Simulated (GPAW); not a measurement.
# CsH (Fm-3m) in GPAW: a series of runs

One crystal, CsH, is run at these levels: PBEsol, PBEsol+D3, PBEsol+D3(BJ); tasks: relaxation of cell and atoms.

Program: GPAW 26.7.0. These are calculated values, not measurements. Logs are shortened: lines on timing, memory, paths and dates and some standing lists are left out, and cuts for length are marked. The log counts tension as positive stress, the text compression.

## 1. The crystal as given

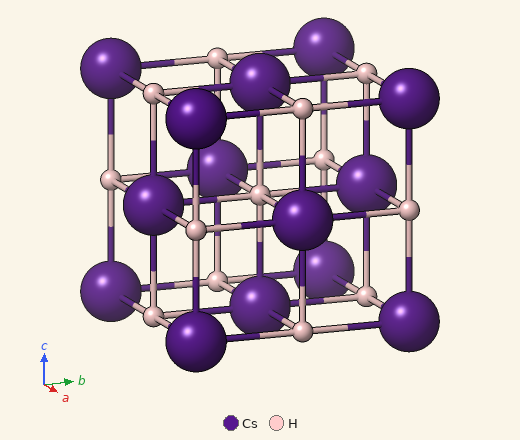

The structure, seen slightly off an axis (caesium purple, hydrogen pink).

## 2. Relaxation of cell and atoms, PBEsol

File run.py:

```python
from ase import Atoms
from ase.filters import FrechetCellFilter
from ase.io import write
from ase.optimize import BFGS
from gpaw import GPAW, PW, setup_paths

setup_paths.insert(0, '.')

atoms = Atoms(['Cs', 'H'],
              cell=[[0.0, 3.188, 3.188],
                    [3.188, 0.0, 3.188],
                    [3.188, 3.188, 0.0]],
              scaled_positions=[[0.0, 0.0, 0.0],
                                [0.5, 0.5, 0.5]],
              pbc=True)

calc = GPAW(mode=PW(600),
            xc='PBEsol',
            kpts={'size': (7, 7, 7), 'gamma': True},
            occupations={'name': 'fermi-dirac', 'width': 0.05},
            nbands=13,
            convergence={'density': 1e-05, 'forces': 0.0001},
            maxiter=150,
            txt='gpaw.txt')
atoms.calc = calc
opt = BFGS(FrechetCellFilter(atoms), trajectory='relax.traj', logfile='-')
done = opt.run(fmax=0.02, steps=60)
calc.write('gs.gpw')
write('result.traj', atoms)
print('Converged:', done)
print('Cell:', atoms.cell.cellpar().round(4))
print('Volume:', round(atoms.get_volume(), 4))
print(atoms.get_scaled_positions().round(5))
```

Potentials or basis: PAW data sets generated in the run's folder for this functional, pw.

The run is started by

```sh
$ gpaw-setup -f PBEsol Cs H
$ OMP_NUM_THREADS=1 python run.py
```

gpaw.txt:

```text
__  _  _
 | _ |_)|_||  |
 |__||  | ||/\| - 26.7.0

Input parameters:
  mode=PW(ecut=600.0),
  convergence={'density': 1e-05, 'forces': 0.0001},
  kpts=MonkhorstPack(size=(7, 7, 7), gamma=True),
  maxiter=150,
  nbands=13,
  occupations=Occupations(name='fermi-dirac', width=0.05),
  xc=XC(name='PBEsol')

Diagonalizing LCAO Hamiltonian
Converting LCAO to pw mode

                 H

       Cs

Atoms  # Å, Bohr magnetons
|   | symbol |        x |        y |        z |    initial magnetic moments |
|---|--------|----------|----------|----------|-----------------------------|
| 0 |     Cs | 0.000000 | 0.000000 | 0.000000 | ( 0.0000,  0.0000,  0.0000) |
| 1 |      H | 3.188000 | 3.188000 | 3.188000 | ( 0.0000,  0.0000,  0.0000) |

Unit cell  # Å
| periodic |        x |        y |        z |  lengths |    angles |
|----------|----------|----------|----------|----------|-----------|
|      yes | 0.000000 | 3.188000 | 3.188000 | 4.508513 | 60.000000 |
|      yes | 3.188000 | 0.000000 | 3.188000 | 4.508513 | 60.000000 |
|      yes | 3.188000 | 3.188000 | 0.000000 | 4.508513 | 60.000000 |

Number of symmetries: 48
Symmetry operations  # r_c * U_cc + t_c -> r_c
|    | kind |            matrix            |
|----|------|------------------------------|
|  0 |  σ   |  1, 0, 0,  1, 0,-1,  1,-1, 0 |
|  1 |  C2  |  1, 0, 0,  1,-1, 0,  1, 0,-1 |
|  2 |  E   |  1, 0, 0,  0, 1, 0,  0, 0, 1 |
|  3 |  σ   |  1, 0, 0,  0, 0, 1,  0, 1, 0 |
|  4 |  C4  |  1, 0,-1,  1, 0, 0,  1,-1, 0 |
|  5 |  S6  |  1, 0,-1,  1,-1, 0,  1, 0, 0 |
|  6 |  σ   |  1, 0,-1,  0, 1,-1,  0, 0,-1 |
|  7 |  C3  |  1, 0,-1,  0, 0,-1,  0, 1,-1 |
|  8 |  S6  |  1,-1, 0,  1, 0, 0,  1, 0,-1 |
|  9 |  C4  |  1,-1, 0,  1, 0,-1,  1, 0, 0 |
| 10 |  C3  |  1,-1, 0,  0,-1, 1,  0,-1, 0 |
| 11 |  σ   |  1,-1, 0,  0,-1, 0,  0,-1, 1 |
| 12 |  σ   |  0, 1, 0,  1, 0, 0,  0, 0, 1 |
| 13 |  C4  |  0, 1, 0,  0, 1,-1, -1, 1, 0 |
| 14 |  C3  |  0, 1, 0,  0, 0, 1,  1, 0, 0 |
| 15 |  S6  |  0, 1, 0, -1, 1, 0,  0, 1,-1 |
| 16 |  C2  |  0, 1,-1,  1, 0,-1,  0, 0,-1 |
| 17 |  σ   |  0, 1,-1,  0, 1, 0, -1, 1, 0 |
| 18 |  S4  |  0, 1,-1,  0, 0,-1,  1, 0,-1 |
| 19 |  C4  |  0, 1,-1, -1, 1, 0,  0, 1, 0 |
| 20 |  C3  |  0, 0, 1,  1, 0, 0,  0, 1, 0 |
| 21 |  σ   |  0, 0, 1,  0, 1, 0,  1, 0, 0 |
[... 190 lines left out ...]
Eigenvalues  # (at kpt = [0.000, 0.000, 0.000])
| band index |      eig [eV] | occ [0-2] |
|------------|---------------|-----------|
|          0 |       -18.675 |     2.000 |
|          1 |        -5.140 |     2.000 |
|          2 |        -5.140 |     2.000 |
|          3 |        -5.140 |     2.000 |
|          4 |         0.981 |     2.000 |
|          5 |         7.894 |     0.000 |
|          6 |         7.894 |     0.000 |
|          7 |         7.894 |     0.000 |
|          8 |         8.571 |     0.000 |
|          9 |         9.667 |     0.000 |
|         10 |         9.667 |     0.000 |
|         11 |        11.475 |     0.000 |
|         12 |        12.408 |     0.000 |

Gap: 2.403 eV
Transition (v -> c):
  (s=0, k=19, n=4, [0.43, 0.43, 0.43]) -> (s=0, k=19, n=5, [0.43, 0.43, 0.43])
No difference between direct/indirect transitions

Stress tensor  # eV/Ang^3
|        x |         y |         z |
|----------|-----------|-----------|
| 0.003155 |  0.000000 |  0.000000 |
| 0.000000 |  0.003155 | -0.000000 |
| 0.000000 | -0.000000 |  0.003155 |

Forces  # eV/Ang
|        x |       y |        z |
|----------|---------|----------|
|  0.00000 | 0.00000 | -0.00000 |  # Cs   0
| -0.00000 | 0.00000 | -0.00000 |  # H    1

Interpolating wave functions to new cell

                 H

       Cs

Atoms  # Å, Bohr magnetons
|   | symbol |        x |         y |         z |    initial magnetic moments |
|---|--------|----------|-----------|-----------|-----------------------------|
| 0 |     Cs | 0.000000 | -0.000000 | -0.000000 | ( 0.0000,  0.0000,  0.0000) |
| 1 |      H | 3.185673 |  3.185673 |  3.185673 | ( 0.0000,  0.0000,  0.0000) |

Unit cell  # Å
| periodic |         x |        y |        z |  lengths |    angles |
|----------|-----------|----------|----------|----------|-----------|
|      yes | -0.000000 | 3.185673 | 3.185673 | 4.505222 | 60.000000 |
|      yes |  3.185673 | 0.000000 | 3.185673 | 4.505222 | 60.000000 |
|      yes |  3.185673 | 3.185673 | 0.000000 | 4.505222 | 60.000000 |

Number of symmetries: 48
Symmetry operations  # r_c * U_cc + t_c -> r_c
|    | kind |            matrix            |
|----|------|------------------------------|
|  0 |  σ   |  1, 0, 0,  1, 0,-1,  1,-1, 0 |
|  1 |  C2  |  1, 0, 0,  1,-1, 0,  1, 0,-1 |
|  2 |  E   |  1, 0, 0,  0, 1, 0,  0, 0, 1 |
|  3 |  σ   |  1, 0, 0,  0, 0, 1,  0, 1, 0 |
|  4 |  C4  |  1, 0,-1,  1, 0, 0,  1,-1, 0 |
|  5 |  S6  |  1, 0,-1,  1,-1, 0,  1, 0, 0 |
|  6 |  σ   |  1, 0,-1,  0, 1,-1,  0, 0,-1 |
|  7 |  C3  |  1, 0,-1,  0, 0,-1,  0, 1,-1 |
|  8 |  S6  |  1,-1, 0,  1, 0, 0,  1, 0,-1 |
|  9 |  C4  |  1,-1, 0,  1, 0,-1,  1, 0, 0 |
| 10 |  C3  |  1,-1, 0,  0,-1, 1,  0,-1, 0 |
| 11 |  σ   |  1,-1, 0,  0,-1, 0,  0,-1, 1 |
| 12 |  σ   |  0, 1, 0,  1, 0, 0,  0, 0, 1 |
| 13 |  C4  |  0, 1, 0,  0, 1,-1, -1, 1, 0 |
| 14 |  C3  |  0, 1, 0,  0, 0, 1,  1, 0, 0 |
| 15 |  S6  |  0, 1, 0, -1, 1, 0,  0, 1,-1 |
| 16 |  C2  |  0, 1,-1,  1, 0,-1,  0, 0,-1 |
| 17 |  σ   |  0, 1,-1,  0, 1, 0, -1, 1, 0 |
| 18 |  S4  |  0, 1,-1,  0, 0,-1,  1, 0,-1 |
| 19 |  C4  |  0, 1,-1, -1, 1, 0,  0, 1, 0 |
| 20 |  C3  |  0, 0, 1,  1, 0, 0,  0, 1, 0 |
| 21 |  σ   |  0, 0, 1,  0, 1, 0,  1, 0, 0 |
[... 187 lines left out ...]
Eigenvalues  # (at kpt = [0.000, 0.000, 0.000])
| band index |      eig [eV] | occ [0-2] |
|------------|---------------|-----------|
|          0 |       -18.659 |     2.000 |
|          1 |        -5.123 |     2.000 |
|          2 |        -5.123 |     2.000 |
|          3 |        -5.123 |     2.000 |
|          4 |         0.992 |     2.000 |
|          5 |         7.910 |     0.000 |
|          6 |         7.910 |     0.000 |
|          7 |         7.910 |     0.000 |
|          8 |         8.595 |     0.000 |
|          9 |         9.687 |     0.000 |
|         10 |         9.687 |     0.000 |
|         11 |        11.493 |     0.000 |
|         12 |        12.429 |     0.000 |

Gap: 2.401 eV
Transition (v -> c):
  (s=0, k=19, n=4, [0.43, 0.43, 0.43]) -> (s=0, k=19, n=5, [0.43, 0.43, 0.43])
No difference between direct/indirect transitions

Stress tensor  # eV/Ang^3
|        x |        y |        z |
|----------|----------|----------|
| 0.003042 | 0.000000 | 0.000000 |
| 0.000000 | 0.003042 | 0.000000 |
| 0.000000 | 0.000000 | 0.003042 |

Forces  # eV/Ang
|       x |        y |       z |
|---------|----------|---------|
| 0.00000 | -0.00000 | 0.00000 |  # Cs   0
| 0.00000 | -0.00000 | 0.00000 |  # H    1

Interpolating wave functions to new cell

                 H

       Cs

Atoms  # Å, Bohr magnetons
|   | symbol |        x |         y |         z |    initial magnetic moments |
|---|--------|----------|-----------|-----------|-----------------------------|
| 0 |     Cs | 0.000000 | -0.000000 | -0.000000 | ( 0.0000,  0.0000,  0.0000) |
| 1 |      H | 3.127246 |  3.127246 |  3.127246 | ( 0.0000,  0.0000,  0.0000) |

Unit cell  # Å
| periodic |         x |         y |         z |  lengths |    angles |
|----------|-----------|-----------|-----------|----------|-----------|
|      yes | -0.000000 |  3.127246 |  3.127246 | 4.422594 | 60.000000 |
|      yes |  3.127246 | -0.000000 |  3.127246 | 4.422594 | 60.000000 |
|      yes |  3.127246 |  3.127246 | -0.000000 | 4.422594 | 60.000000 |

Number of symmetries: 48
Symmetry operations  # r_c * U_cc + t_c -> r_c
|    | kind |            matrix            |
|----|------|------------------------------|
|  0 |  σ   |  1, 0, 0,  1, 0,-1,  1,-1, 0 |
|  1 |  C2  |  1, 0, 0,  1,-1, 0,  1, 0,-1 |
|  2 |  E   |  1, 0, 0,  0, 1, 0,  0, 0, 1 |
|  3 |  σ   |  1, 0, 0,  0, 0, 1,  0, 1, 0 |
|  4 |  C4  |  1, 0,-1,  1, 0, 0,  1,-1, 0 |
|  5 |  S6  |  1, 0,-1,  1,-1, 0,  1, 0, 0 |
|  6 |  σ   |  1, 0,-1,  0, 1,-1,  0, 0,-1 |
|  7 |  C3  |  1, 0,-1,  0, 0,-1,  0, 1,-1 |
|  8 |  S6  |  1,-1, 0,  1, 0, 0,  1, 0,-1 |
|  9 |  C4  |  1,-1, 0,  1, 0,-1,  1, 0, 0 |
| 10 |  C3  |  1,-1, 0,  0,-1, 1,  0,-1, 0 |
| 11 |  σ   |  1,-1, 0,  0,-1, 0,  0,-1, 1 |
| 12 |  σ   |  0, 1, 0,  1, 0, 0,  0, 0, 1 |
| 13 |  C4  |  0, 1, 0,  0, 1,-1, -1, 1, 0 |
| 14 |  C3  |  0, 1, 0,  0, 0, 1,  1, 0, 0 |
| 15 |  S6  |  0, 1, 0, -1, 1, 0,  0, 1,-1 |
| 16 |  C2  |  0, 1,-1,  1, 0,-1,  0, 0,-1 |
| 17 |  σ   |  0, 1,-1,  0, 1, 0, -1, 1, 0 |
| 18 |  S4  |  0, 1,-1,  0, 0,-1,  1, 0,-1 |
| 19 |  C4  |  0, 1,-1, -1, 1, 0,  0, 1, 0 |
| 20 |  C3  |  0, 0, 1,  1, 0, 0,  0, 1, 0 |
| 21 |  σ   |  0, 0, 1,  0, 1, 0,  1, 0, 0 |
[... 189 lines left out ...]
Eigenvalues  # (at kpt = [0.000, 0.000, 0.000])
| band index |      eig [eV] | occ [0-2] |
|------------|---------------|-----------|
|          0 |       -18.262 |     2.000 |
|          1 |        -4.664 |     2.000 |
|          2 |        -4.664 |     2.000 |
|          3 |        -4.664 |     2.000 |
|          4 |         1.295 |     2.000 |
|          5 |         8.323 |     0.000 |
|          6 |         8.323 |     0.000 |
|          7 |         8.323 |     0.000 |
|          8 |         9.214 |     0.000 |
|          9 |        10.208 |     0.000 |
|         10 |        10.208 |     0.000 |
|         11 |        11.956 |     0.000 |
|         12 |        12.989 |     0.000 |

Gap: 2.336 eV
Transition (v -> c):
  (s=0, k=19, n=4, [0.43, 0.43, 0.43]) -> (s=0, k=19, n=5, [0.43, 0.43, 0.43])
No difference between direct/indirect transitions

Stress tensor  # eV/Ang^3
|         x |         y |         z |
|-----------|-----------|-----------|
| -0.000178 |  0.000000 | -0.000000 |
|  0.000000 | -0.000178 | -0.000000 |
| -0.000000 | -0.000000 | -0.000178 |

Forces  # eV/Ang
|       x |       y |        z |
|---------|---------|----------|
| 0.00000 | 0.00000 | -0.00000 |  # Cs   0
| 0.00000 | 0.00000 | -0.00000 |  # H    1

# Writing to gs.gpw (mode='')
```

Run time: 35 s. Hardware: 1 thread of Arm Neoverse V1, shared host; peak memory 0.17 GiB.

Results:

- Free energy: -4.6715 eV
- Relaxed volume: 30.58 Å³/atom
- Relaxed cell: a = 4.423 Å, b = 4.423 Å, c = 4.423 Å, α = 60.00°, β = 60.00°, γ = 60.00°
- Space group after relaxing: Fm-3m (No. 225)
- Energy gained by relaxing: 2.5 meV/atom
- Ionic steps: 3
- Pressure after relaxing: 0.0 GPa
- Band gap on the k mesh: 2.34 eV, direct

Step by step:
```
step  energy change (eV)  largest force (eV/Å)  pressure (GPa)  volume (Å³)
   1              0.0000                0.0000           -0.51        64.80
   2             -0.0004                0.0000           -0.49        64.66
   3             -0.0051                0.0000            0.03        61.17
```

Final structure:
```xyz
2
Lattice="0.0000 3.1272 3.1272 3.1272 0.0000 3.1272 3.1272 3.1272 0.0000" Properties=species:S:1:pos:R:3 pbc="T T T"
Cs    0.0000    0.0000    0.0000
H     3.1272    3.1272    3.1272
```

Caveat: the grids may change between steps; spin-orbit coupling is left out, which moves the levels of the heavy elements; an odd mesh through Γ misses points on the zone boundary, where band edges often lie.

## 3. Relaxation of cell and atoms, PBEsol+D3

Changes to run.py since step 2:

```diff
@@ -1,2 +1,3 @@
 from ase import Atoms
+from ase.calculators.mixing import SumCalculator
 from ase.filters import FrechetCellFilter
@@ -4,2 +5,3 @@
 from ase.optimize import BFGS
+from dftd3.ase import DFTD3
 from gpaw import GPAW, PW, setup_paths
@@ -24,3 +26,3 @@
             txt='gpaw.txt')
-atoms.calc = calc
+atoms.calc = SumCalculator([calc, DFTD3(method='pbesol', damping='d3zero')])
 opt = BFGS(FrechetCellFilter(atoms), trajectory='relax.traj', logfile='-')
```

Potentials or basis: PAW data sets generated in the run's folder for this functional, pw.

The run is started by

```sh
$ gpaw-setup -f PBEsol Cs H
$ OMP_NUM_THREADS=1 python run.py
```

Run time: 35 s. Hardware: 1 thread of Arm Neoverse V1, shared host; peak memory 0.18 GiB.

It converged, with:

```yaml
Free_energy: -4.8124 eV
Relaxed_volume: 29.32 Å³/atom
Relaxed_cell: a = 4.361 Å, b = 4.361 Å, c = 4.361 Å, α = 60.00°, β = 60.00°, γ = 60.00°
Space_group_after_relaxing: Fm-3m (No. 225)
Energy_gained_by_relaxing: 6.7 meV/atom
Ionic_steps: 3
Pressure_after_relaxing: 0.1 GPa
Band_gap_on_the_k_mesh: 2.28 eV, direct
Dispersion_energy_per_atom: -0.073 eV
```

Step by step:
| step | energy change (eV) | largest force (eV/Å) | pressure (GPa) | volume (Å³) |
| --- | --- | --- | --- | --- |
| 1 | 0.0000 | 0.0000 | -0.77 | 64.80 |
| 2 | -0.0010 | 0.0000 | -0.75 | 64.59 |
| 3 | -0.0134 | 0.0000 | 0.09 | 58.64 |

Final structure:
```yaml
crystal:
  lattice:
    - [0.00000, 3.08350, 3.08350]
    - [3.08350, 0.00000, 3.08350]
    - [3.08350, 3.08350, 0.00000]
  atoms:
    - { symbol: Cs, position: [0.00000, 0.00000, 0.00000] }
    - { symbol: H, position: [0.50000, 0.50000, 0.50000] }
```

Levels at points of the mesh, in eV from the valence-band top:
| k point | band 2 | band 3 | band 4 | band 5 | band 6 | band 7 | band 8 | band 9 |
| --- | --- | --- | --- | --- | --- | --- | --- | --- |
| (0.00, 0.00, 0.00) | -7.73 | -7.73 | -7.73 | -1.88 | 5.22 | 5.22 | 5.22 | 6.28 |

Caveat: the grids may change between steps; spin-orbit coupling is left out, which moves the levels of the heavy elements; an odd mesh through Γ misses points on the zone boundary, where band edges often lie. Zero-point motion and thermal expansion aren't in these numbers.

## 4. Relaxation of cell and atoms, PBEsol+D3(BJ)

Changes to run.py since step 3:

```diff
@@ -26,3 +26,3 @@
             txt='gpaw.txt')
-atoms.calc = SumCalculator([calc, DFTD3(method='pbesol', damping='d3zero')])
+atoms.calc = SumCalculator([calc, DFTD3(method='pbesol', damping='d3bj')])
 opt = BFGS(FrechetCellFilter(atoms), trajectory='relax.traj', logfile='-')
```

The run is started by

```sh
$ gpaw-setup -f PBEsol Cs H
$ OMP_NUM_THREADS=1 python run.py
```

Run time: 45 s. Hardware: 1 thread of Arm Neoverse V1, shared host; peak memory 0.2 GiB.

Results (log left out):

| Property | Result |
| --- | --- |
| Free energy | -4.9488 eV |
| Relaxed volume | 28.59 Å³/atom |
| Relaxed cell | a = 4.324 Å, b = 4.324 Å, c = 4.324 Å, α = 60.00°, β = 60.00°, γ = 60.00° |
| Space group after relaxing | Fm-3m (No. 225) |
| Energy gained by relaxing | 14.7 meV/atom |
| Ionic steps | 4 |
| Pressure after relaxing | 0.0 GPa |
| Band gap on the k mesh | 2.24 eV, direct |
| Dispersion energy per atom | -0.144 eV |

Step by step:
```csv
step,energy change (eV),largest force (eV/Å),pressure (GPa),volume (Å³)
1,0.0000,0.0000,-1.15,64.80
2,-0.0022,0.0000,-1.12,64.48
3,-0.0287,0.0000,0.19,56.18
4,-0.0294,0.0000,-0.02,57.18
```

Final structure:
```
CELL_PARAMETERS angstrom
0.00000 3.05773 3.05773
3.05773 0.00000 3.05773
3.05773 3.05773 0.00000
ATOMIC_POSITIONS crystal
Cs 0.00000 0.00000 0.00000
H 0.50000 0.50000 0.50000
```

Levels at points of the mesh, in eV from the valence-band top:
```tsv
k point	band 1	band 2	band 3	band 4	band 5	band 6	band 7	band 8	band 9
(0.00, 0.00, 0.00)	-21.40	-7.71	-7.71	-7.71	-1.94	5.21	5.21	5.21	6.37
```

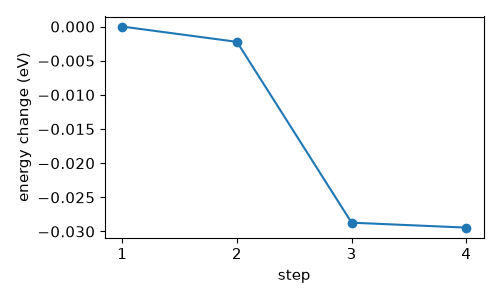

Energy along the run.

Caveat: the grids may change between steps; spin-orbit coupling is left out, which moves the levels of the heavy elements; an odd mesh through Γ misses points on the zone boundary, where band edges often lie; the volume moved by -12 % from the deposited cell, more than functionals usually miss.

## 5. Overview

| level | gap on the mesh (eV) | pressure (GPa) | V0 (Å³/atom) |
| --- | --- | --- | --- |
| PBEsol | 2.34 | 0.0 | 30.58 |
| PBEsol+D3 | 2.28 | 0.1 | 29.32 |
| PBEsol+D3(BJ) | 2.24 | 0.0 | 28.59 |

Alike in all rows: task relaxation of cell and atoms; potentials or basis PAW data sets generated in the run's folder for this functional, pw; no spin polarisation; cell relaxed; k mesh 7 × 7 × 7; cutoff (eV) 600; smearing fermi-dirac 0.05 eV.

Caveats: the grids may change between steps; spin-orbit coupling is left out, which moves the levels of the heavy elements; an odd mesh through Γ misses points on the zone boundary, where band edges often lie; the volume moved by -12 % from the deposited cell, more than functionals usually miss (some runs).

Total energies depend on the potentials used, so only differences within one code and one set of settings carry meaning.
